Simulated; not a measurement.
# Geometry relaxation of Ti₃Al (part 1 of 2)

Ti₃Al (P6₃/mmc, 8 atoms in the cell), computed with DFT PBEsol, scalar-relativistic, plane waves, PAW, no spin polarisation.

The structure derives from an entry of the Crystallography Open Database. Figures and captions count atoms from 1; the log counts them from 0 in places.

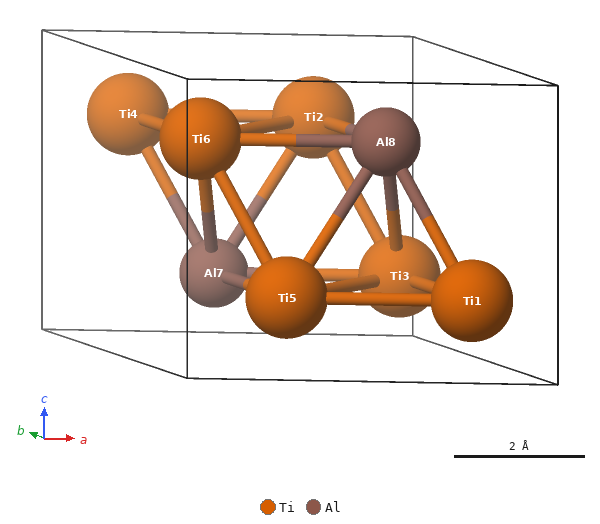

The structure as given in the input (ball-and-stick view of the cell of the calculation, seen slightly off an axis; atoms are numbered from 1 in the order of the input). An atom can appear more than once, as a periodic image. Near neighbours in the periodic cell (some may lie outside the picture): Ti has 4 Al at 2.86 to 2.88 Å and 8 Ti at 2.86 to 2.88 Å; Al has 12 Ti at 2.86 to 2.88 Å.

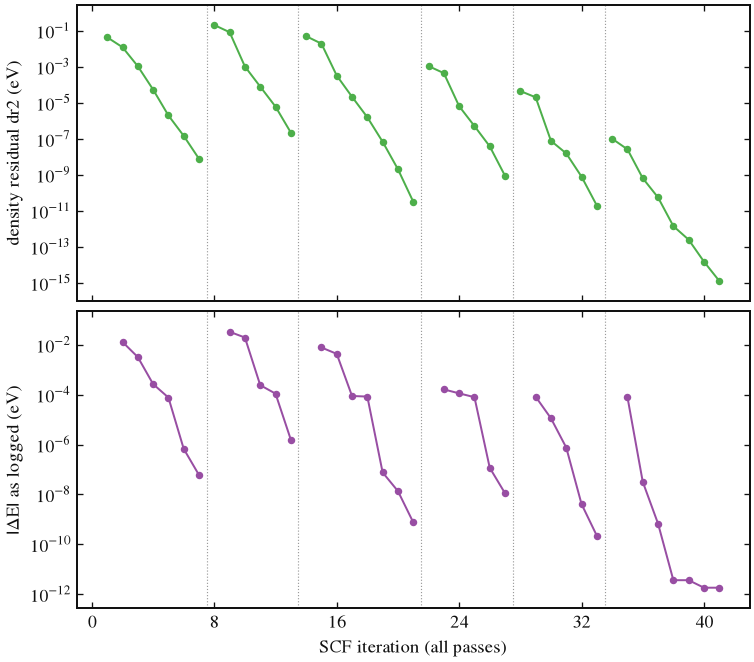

Convergence of the self-consistent field: density residual dr2 and size of the energy change against the SCF iteration. The dotted lines part the SCF passes of the relaxation: geometry steps, rejected trials and re-solves on a re-selected basis. The 6 passes take 6 to 8 iterations each, 41 in all.

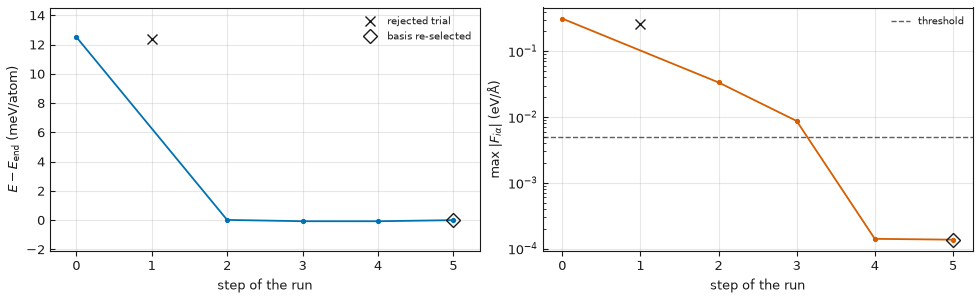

Progress of the relaxation, step by step (the first geometry is step 0 here and step 1 in the log).

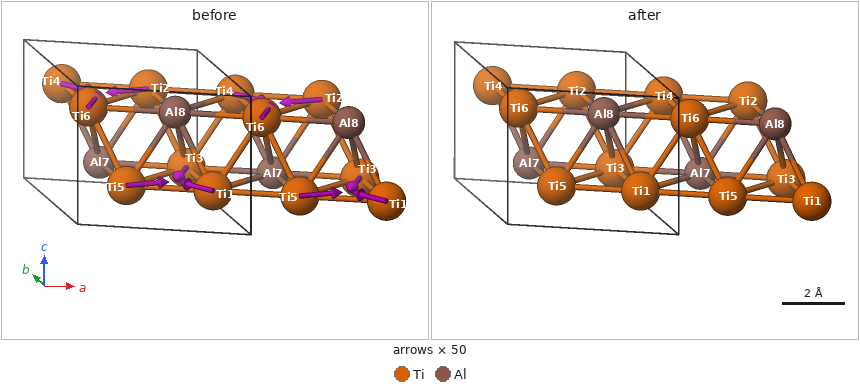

Before (left) and after (right) the relaxation, at one scale (ball-and-stick view of the cell of the calculation, repeated 2 × 1 × 1, seen slightly off an axis). The pink arrows give the displacements (without the part carried along by the change of the cell), magnified 50 times. The largest moves relative to the cell, 0.029 Å, are those of Ti1, Ti2, Ti3, Ti4, Ti5 and Ti6. Al stays in place. Cell: a = b 5.764 → 5.688 Å (−1.3 %), c 4.664 → 4.608 Å (−1.2 %). Volume −3.8 %. Among the contacts that change: Ti1–Ti3 2.881 → 2.792 Å, Ti1–Al8 2.865 → 2.812 Å, Ti1–Al7 2.882 → 2.844 Å, Ti1–Ti2 2.865 → 2.846 Å. The space group stays P6_3/mmc (No. 194). After 4 geometry steps the energy has fallen by 12.6 meV per atom. The largest force component goes from 0.31 to 0.00014 eV/Å. The pressure goes from −4.28 to 0.00 GPa. The line search rejected the trial step at point 1 (counted from 0) and went back. A last SCF at the same geometry on a re-selected plane-wave basis shifts the energy by +0.1 meV per atom. (Atoms are counted from 1 in the order of the input.)

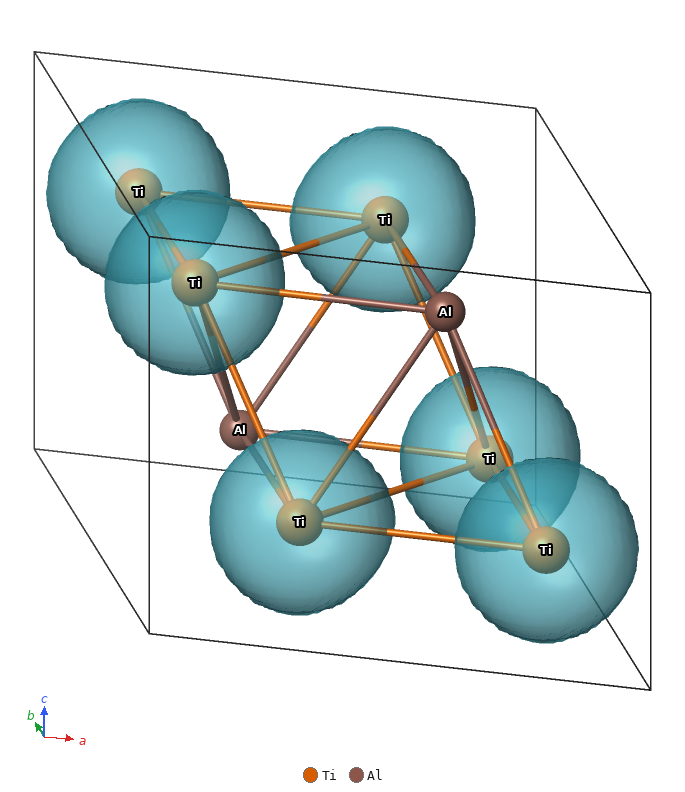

Isosurface of the valence pseudo-density at 0.4 e/Å³ (cyan), seen at an oblique angle. Sticks mark near contacts. The outline is the cell set on symmetry axes. At this value the density breaks into separate islands; it holds about 70 % of the electrons treated as valence (semicore included). It is pinched off along the Ti–Ti (2.79 Å), Ti–Al (2.81 Å), Ti–Ti (2.85 Å) and Ti–Ti (2.90 Å) contacts. On the grid the lowest density along these lines, outside the cores, is 0.23 e/Å³ (Ti–Ti, 2.79 Å), 0.21 e/Å³ (Ti–Al, 2.81 Å), 0.2 e/Å³ (Ti–Ti, 2.85 Å) and 0.2 e/Å³ (Ti–Ti, 2.90 Å). In a PAW calculation such maps are meaningful between the atoms, not at the nuclei.

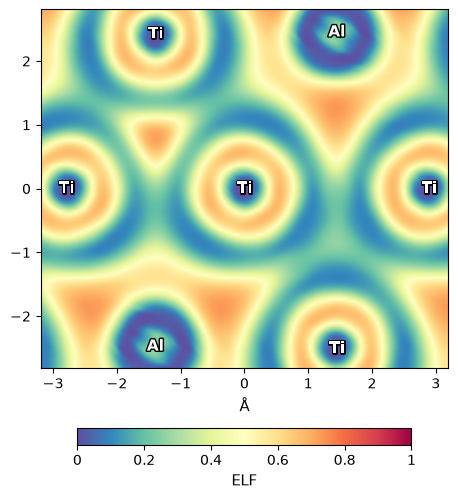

Electron localisation function on the (001) plane of the conventional cell. Atoms in the plane: Ti and Al. Ti–Ti (2.79 Å): the ELF is about 0.25 at the midpoint; no localised pair between them. Ti–Ti (2.90 Å): the ELF is about 0.25 at the midpoint; no localised pair between them. The strong features right at Ti lie inside the PAW spheres (semicore, d or f shells) and say nothing about bonding.

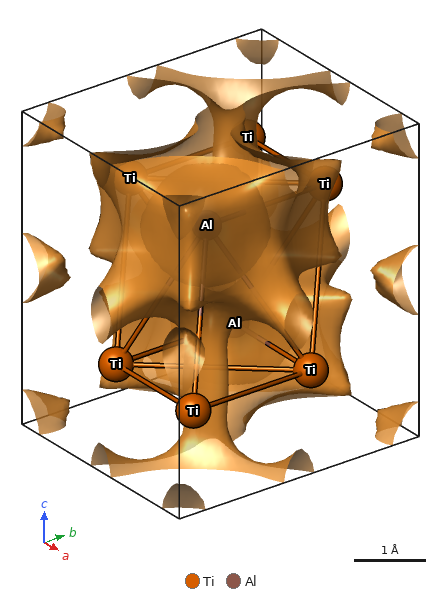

Isosurface of the electron localisation function at 0.55 (orange), seen slightly off an axis. Core shells and regions of very low density are left out. Sticks mark near contacts. The outline is the cell set on symmetry axes. Values along some short contacts: Ti–Ti (2.79 Å): the ELF is about 0.25 at the midpoint; no shared electron pair. Ti–Al (2.81 Å): the ELF is about 0.35 at the midpoint, which marks metallic bonding.

The input and output of the run follow.

Input file:
```yaml
crystal:
  lattice:
    - [5.7639998149, 0.0, 0.0]
    - [-2.8819999075, 4.9917702671, 0.0]
    - [0.0, 0.0, 4.664]
  atoms:
    - { symbol: Ti, position: [0.8333, 0.1667, 0.25] }
    - { symbol: Ti, position: [0.6666, 0.8333, 0.75] }
    - { symbol: Ti, position: [0.8333, 0.6666, 0.25] }
    - { symbol: Ti, position: [0.1667, 0.8333, 0.75] }
    - { symbol: Ti, position: [0.3334, 0.1667, 0.25] }
    - { symbol: Ti, position: [0.1667, 0.3334, 0.75] }
    - { symbol: Al, position: [0.3333333333, 0.6666666667, 0.25] }
    - { symbol: Al, position: [0.6666666667, 0.3333333333, 0.75] }
basis:
  ecutwfc: 420
kpoints:
  mp_grid: { grid: [6, 6, 8] }
hamiltonian:
  xc: pbesol
scf:
  occupations: { method: gaussian, width: 0.1 }
output:
  forces: true
  stress: true
  eigenvalues: true
  write_density: true
  write_potential: true
  elf: true
  volumetric_format: npy
relax:
  adjacent_minimum: "off"
  f_tol: 0.005
  max_steps: 80
  cell: { stress_tol: 0.05 }
```

Command:
```bash
dft run input.yaml --threads 2 --pin off --max-ram 5120MiB --backend cpu --events-out ev --progress --plain --runs-dir out
```

Log:
```
Engine: dft, x86_64-unknown-linux-gnu
Pseudopotentials: kind: paw
Pseudopotential: Ti, paw, valence charge 12, recommended cutoff 420 eV (normal), Ti.paw
Pseudopotential: Al, paw, valence charge 3, recommended cutoff 420 eV (normal), Al.paw
Functional definition: PBEsol
  exchange = pbesol_x
  correlation = pbesol_c
Crystal: 8 atoms, lattice volume = 134.195 Å³
Basis set: ecut = 420 eV, 2667 PW (Γ), exchange–correlation on 80×80×64 points (8 copies of the dense FFT grid, shifted against one another)
Bands: 47, of which v1, the nominal top of the filled ones, is band 39 counted from 1 (38 counted from 0)
Symmetry: 24 space group operations
Space group: P63/mmc (ITA 194), of the structure as read, at distance tolerance 5.1e-5 Å
k-points: 35 of 288
Non-local potential: Ti, projectors of the file, l = 0: 3, l = 1: 2, l = 2: 3, l = 3: 1
Non-local potential: Al, projectors of the file, l = 0: 2, l = 1: 2, l = 2: 1
PAW form: soft (Blöchl's): semilocal exchange-correlation on the pseudo side does not see the compensation charge
PAW frozen core: Ti, regenerated for the run's functional, and the local potential with it (the file was generated under x = pbe(κ = 0.804, μ = 0.2195149727645171), c = pbe(β = 0.06672455060314922))
PAW frozen core: Al, regenerated for the run's functional, and the local potential with it (the file was generated under x = pbe(κ = 0.804, μ = 0.2195149727645171), c = pbe(β = 0.06672455060314922))
PAW one-centre angular grid: Ti, 590 points (default); XC on 64 Gauss nodes
PAW one-centre angular grid: Al, 110 points (default); XC on 64 Gauss nodes
Initial density: superposition of atomic densities (neutral atoms: chi_scale 0, normalization atom), corrected by the library's trained network
Initial wavefunctions: pseudopotential atomic-orbital guess
Functional: x = pbesol(κ = 0.804, μ = 0.12345679012345678), c = pbesol(β = 0.046)
SCF iter   1: F=—  HF=-15894.690022 eV  |F-HF|=—  |Δ(HF+E_count)|=         —  Δρ=6.76e-3  dr2=4.28e-2  ethr=1.77e-3  ⟨swp⟩=6.6  Hψ=6667  notcnv=0
preconditioner: auto → Kerker (q_TF=auto, 2.492 Å⁻¹)  [metal: Δε(μ)=0.044 eV  Ē_g=2.961 eV  σ=0.100 eV  W_gap=0.24  n_scr=26 (ndim 8)  ℏωp=17.6 eV  f_vac=0.000  D(μ)=4.85/eV (n_scr^D=32)]
SCF iter   2: F=—  HF=-15894.677027 eV  |F-HF|=—  |Δ(HF+E_count)|=   1.30e-2  Δρ=3.28e-3  dr2=1.20e-2  ethr=5.48e-5  ⟨swp⟩=2.6  Hψ=3007  notcnv=0  defer=58
SCF iter   3: F=—  HF=-15894.673805 eV  |F-HF|=—  |Δ(HF+E_count)|=   3.22e-3  Δρ=7.14e-4  dr2=1.06e-3  ethr=1.54e-5  ⟨swp⟩=2.1  Hψ=2082  notcnv=0  defer=58
SCF iter   4: F=—  HF=-15894.673539 eV  |F-HF|=—  |Δ(HF+E_count)|=   2.66e-4  Δρ=1.78e-4  dr2=5.35e-5  ethr=1.36e-6  ⟨swp⟩=2.0  Hψ=2096  notcnv=0  defer=58
SCF iter   5: F=—  HF=-15894.673462 eV  |F-HF|=—  |Δ(HF+E_count)|=   7.67e-5  Δρ=3.78e-5  dr2=1.96e-6  ethr=6.86e-8  ⟨swp⟩=2.9  Hψ=2970  notcnv=0  defer=58
SCF iter   6: F=—  HF=-15894.673461 eV  |F-HF|=—  |Δ(HF+E_count)|=   6.73e-7  Δρ=1.07e-5  dr2=1.45e-7  ethr=2.52e-9  ⟨swp⟩=2.0  Hψ=2117  notcnv=0  defer=58
SCF iter   7: F=-15894.673461 eV  HF=-15894.673461 eV  |F-HF|=6.29e-9  |Δ(HF+E_count)|=   5.99e-8  Δρ=2.58e-6  dr2=7.67e-9  ethr=1.28e-10  ⟨swp⟩=14.0  Hψ=9197  notcnv=0
SCF 1 converged in 7 iterations: F = -15894.673461 eV  dr2 = 7.67e-9
  greatest PAW one-centre occupation: 0.999 electrons in one spin orbital (limit 2), on the Ti atom at site 5 (counted from 0), in its partial waves of l = 0
relax step   1: F+E_penalty+E_count = -15894.67346141 eV  Δ(F+E_penalty+E_count) = +0.000e0 eV  max|allowed force component| = 3.136e-1 eV/Å  Δτ_max = 0.0000 Å  P = -4.281 GPa  Ω = 134.195 Å³  (7 SCF iters, dr2 threshold 1.00e-7 eV, accepted)
Crystal: 8 atoms, lattice volume = 123.887 Å³
Basis set: ecut = 420 eV, 2415 PW (Γ), exchange–correlation on 80×80×64 points (8 copies of the dense FFT grid, shifted against one another)
Initial density: handed on by an earlier stage of this run
Initial wavefunctions: those handed on with the density
iter 1 solved again at ethr=2.58e-4 eV; its pass at ethr=3.10e-3 eV (dr2=2.01e-1 eV) is discarded
SCF iter   1: F=—  HF=-15894.727967 eV  |F-HF|=—  |Δ(HF+E_count)|=         —  Δρ=8.31e-3  dr2=2.05e-1  ethr=2.58e-4  ⟨swp⟩=1.0  Hψ=7864  notcnv=0
preconditioner: auto → Kerker (q_TF=auto, 2.526 Å⁻¹)  [metal: Δε(μ)=0.049 eV  Ē_g=3.158 eV  σ=0.100 eV  W_gap=0.26  n_scr=26 (ndim 8)  ℏωp=18.3 eV  f_vac=0.000  D(μ)=4.08/eV (n_scr^D=26)]
SCF iter   2: F=—  HF=-15894.694775 eV  |F-HF|=—  |Δ(HF+E_count)|=   3.32e-2  Δρ=4.74e-3  dr2=8.19e-2  ethr=2.58e-4  ⟨swp⟩=1.2  Hψ=1659  notcnv=0
SCF iter   3: F=—  HF=-15894.675164 eV  |F-HF|=—  |Δ(HF+E_count)|=   1.96e-2  Δρ=6.27e-4  dr2=1.02e-3  ethr=1.05e-4  ⟨swp⟩=2.0  Hψ=2289  notcnv=0
SCF iter   4: F=—  HF=-15894.674924 eV  |F-HF|=—  |Δ(HF+E_count)|=   2.41e-4  Δρ=2.27e-4  dr2=7.82e-5  ethr=1.31e-6  ⟨swp⟩=2.0  Hψ=2139  notcnv=0
SCF iter   5: F=—  HF=-15894.674813 eV  |F-HF|=—  |Δ(HF+E_count)|=   1.10e-4  Δρ=5.79e-5  dr2=6.05e-6  ethr=1.00e-7  ⟨swp⟩=2.0  Hψ=2099  notcnv=0
SCF iter   6: F=-15894.674812 eV  HF=-15894.674812 eV  |F-HF|=1.57e-7  |Δ(HF+E_count)|=   1.57e-6  Δρ=1.25e-5  dr2=2.20e-7  ethr=1.03e-9  ⟨swp⟩=11.1  Hψ=11157  notcnv=0
SCF 2 converged in 6 iterations: F = -15894.674812 eV  dr2 = 2.20e-7
  Residual-converged pass: ⟨swp⟩=1.0  Hψ=1785  notcnv=0  max |occ|·‖R‖ = 7.0e-9 eV (tolerance 1.0e-8 eV)  dr2=2.20e-7  dr2_onsite=5.52e-8  max |Δocc| = 1.9e-10
  greatest PAW one-centre occupation: 0.999 electrons in one spin orbital (limit 2), on the Ti atom at site 3 (counted from 0), in its partial waves of l = 0
relax step   2: F+E_penalty+E_count = -15894.67481175 eV  Δ(F+E_penalty+E_count) = -1.350e-3 eV  max|allowed force component| = 2.626e-1 eV/Å  Δτ_max = 0.0488 Å  P = +5.468 GPa  Ω = 123.887 Å³  energy of the carried Pulay correction = +1.480e-3 eV  (6 SCF iters, dr2 threshold 8.00e-7 eV, rejected (line search))
Crystal: 8 atoms, lattice volume = 129.464 Å³
Basis set: ecut = 420 eV, 2559 PW (Γ), exchange–correlation on 80×80×64 points (8 copies of the dense FFT grid, shifted against one another)
iter 1 solved again at ethr=6.32e-5 eV; its pass at ethr=3.10e-3 eV (dr2=4.93e-2 eV) is discarded
SCF iter   1: F=—  HF=-15894.785837 eV  |F-HF|=—  |Δ(HF+E_count)|=         —  Δρ=3.93e-3  dr2=4.94e-2  ethr=6.32e-5  ⟨swp⟩=1.1  Hψ=8388  notcnv=0
preconditioner: auto → Kerker (q_TF=auto, 2.507 Å⁻¹)  [metal: Δε(μ)=0.057 eV  Ē_g=3.002 eV  σ=0.100 eV  W_gap=0.31  n_scr=26 (ndim 8)  ℏωp=17.9 eV  f_vac=0.000  D(μ)=4.56/eV (n_scr^D=26)]
SCF iter   2: F=—  HF=-15894.778025 eV  |F-HF|=—  |Δ(HF+E_count)|=   7.81e-3  Δρ=2.22e-3  dr2=1.90e-2  ethr=6.32e-5  ⟨swp⟩=1.2  Hψ=1668  notcnv=0
SCF iter   3: F=—  HF=-15894.773699 eV  |F-HF|=—  |Δ(HF+E_count)|=   4.33e-3  Δρ=3.33e-4  dr2=3.21e-4  ethr=2.43e-5  ⟨swp⟩=2.0  Hψ=2117  notcnv=0
SCF iter   4: F=—  HF=-15894.773610 eV  |F-HF|=—  |Δ(HF+E_count)|=   8.86e-5  Δρ=1.15e-4  dr2=2.13e-5  ethr=4.12e-7  ⟨swp⟩=2.0  Hψ=2163  notcnv=0
SCF iter   5: F=—  HF=-15894.773526 eV  |F-HF|=—  |Δ(HF+E_count)|=   8.41e-5  Δρ=3.10e-5  dr2=1.56e-6  ethr=2.73e-8  ⟨swp⟩=2.0  Hψ=2122  notcnv=0
SCF iter   6: F=—  HF=-15894.773526 eV  |F-HF|=—  |Δ(HF+E_count)|=   7.61e-8  Δρ=7.10e-6  dr2=6.80e-8  ethr=2.00e-9  ⟨swp⟩=2.0  Hψ=2133  notcnv=0
SCF iter   7: F=—  HF=-15894.773526 eV  |F-HF|=—  |Δ(HF+E_count)|=   1.36e-8  Δρ=1.50e-6  dr2=2.04e-9  ethr=8.71e-11  ⟨swp⟩=2.5  Hψ=2650  notcnv=0
SCF iter   8: F=-15894.773526 eV  HF=-15894.773526 eV  |F-HF|=1.64e-11  |Δ(HF+E_count)|=  7.62e-10  Δρ=2.51e-7  dr2=3.21e-11  ethr=1.00e-12  ⟨swp⟩=4.4  Hψ=8632  notcnv=0
SCF 3 converged in 8 iterations: F = -15894.773526 eV  dr2 = 3.21e-11
relax step   3: F+E_penalty+E_count = -15894.77352592 eV  Δ(F+E_penalty+E_count) = -1.001e-1 eV  max|allowed force component| = 3.356e-2 eV/Å  Δτ_max = 0.0271 Å  P = -0.343 GPa  Ω = 129.464 Å³  energy of the carried Pulay correction = +6.650e-4 eV  (8 SCF iters, accepted)
Crystal: 8 atoms, lattice volume = 129.087 Å³
iter 1 solved again at ethr=1.34e-6 eV; its pass at ethr=3.10e-3 eV (dr2=1.05e-3 eV) is discarded
```

A run of the PBEsol cell relaxation behind this (8 atoms in its input) took 40 s (wall time) on 2 threads of Intel Xeon Platinum 8259CL (Skylake/Cascade Lake), with a peak memory of 0.61 GiB. The host was shared, and the program was a development build.
